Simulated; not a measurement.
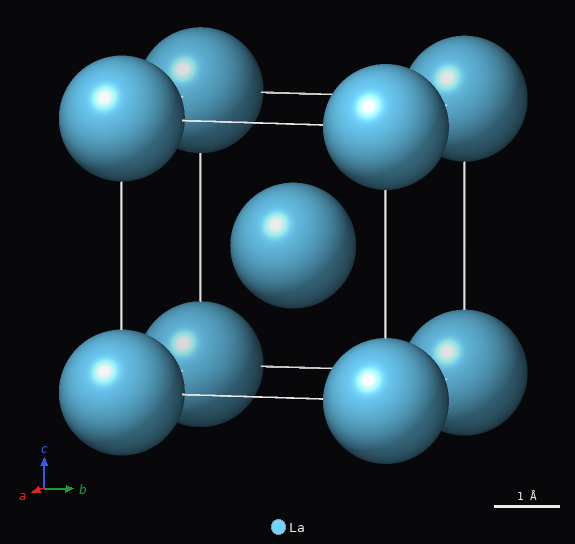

Spheres-only representation of a periodic structure, projected slightly off an axis. Thin lines show the conventional unit cell, with boundary atoms drawn in all their periodic places.

The lattice constants are a = 4.25 Å, b = 4.25 Å, c = 4.25 Å, α = 90.00°, β = 90.00°, γ = 90.00°.

Count the atoms in the cell.

Answer. 2 (lanthanum), counting shared atoms by their share.

Which of the Bravais lattices applies?

Answer. Body-centred cubic.

Give the space group.

Answer. Im-3m (No. 229), with La on 2a.

What is the name of this structure type?

Answer. Body-centred cubic (W type).

The cell started as a structure listed in the Materials Project. Earlier steps of the study may have refined or changed the cell and positions. It went into a calculation with the program.

Timing: the run behind this took 8.1 s (wall time) on one thread (processor not recorded). The program was a development build.
